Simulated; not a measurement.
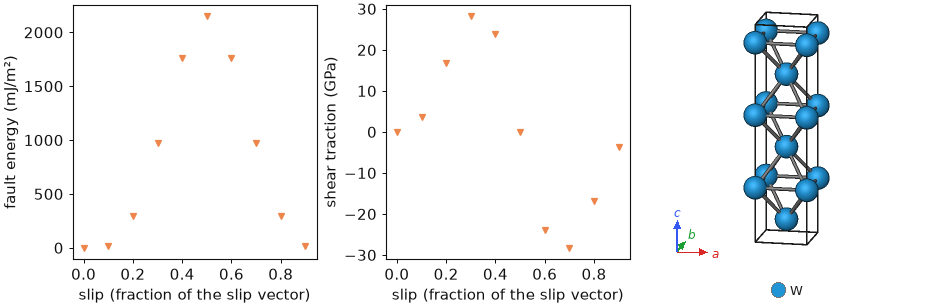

**Figure.** Fault energy and shear traction against slip for W, space group Fm-3m (No. 225). The cell is drawn beside the plot.

The points at slip 0.6, 0.7, 0.8 and 0.9 follow from computed ones by symmetry.

The highest fault energy among the points, a lower bound to the barrier to rigid slip along this vector, is 2150 mJ/m² at slip 0.5; no local minimum, hence no metastable fault, shows among the points. The shear traction goes from 0.00 GPa at slip 0.0 to −3.65 GPa at 0.9, not monotonically, with a high of 28.25 GPa at 0.3 and a low of −28.25 GPa at 0.7. The spacing at cut is 2.03 Å.

Method: rigid slide of a crystal across a plane by tilting cell vector c, one fault a cell, unrelaxed, by plane-wave density functional theory with PAW datasets, free energies less that of the undisturbed cell; scalar-relativistic. Level: PBEsol, no spin polarisation.

```json
{"setting": "wave cutoff", "value": "420 eV"}
{"setting": "k mesh", "value": "16×16×4"}
{"setting": "occupations", "value": "Gaussian"}
{"setting": "smearing width", "value": "0.15 eV"}
{"setting": "k shift", "value": "(0, 0, 0) (mesh steps)"}
{"setting": "start", "value": "as given"}
{"setting": "height of the cut", "value": "0 (fraction of cell vector c)"}
{"setting": "slip vector", "value": "(1, 0) (multiples of cell vectors a and b)"}
```

Structure:
```xyz
6
Lattice="-2.0300 -2.0300 0.0000 2.0300 -2.0300 0.0000 0.0000 0.0000 12.1800" Properties=species:S:1:pos:R:3 pbc="T T T"
W     0.0000    0.0000   11.1648
W     0.0000   -2.0300    1.0148
W     0.0000    0.0000    3.0448
W     0.0000   -2.0300    5.0748
W     0.0000    0.0000    7.1048
W     0.0000   -2.0300    9.1348
```

Caveats: reference crystal is not relaxed.

Time and hardware: 6 of the runs behind this (PBEsol single point; inputs of 6 atoms) took 14 to 34 s of wall time each (median 33 s), on 2 threads of Arm Neoverse V1. Launch command: `dft run input.yaml --threads 2 --pin off --max-ram 5120MiB --backend cpu --events-out ev --progress --plain --runs-dir out`. The hosts were shared with other jobs. The program was a development build.
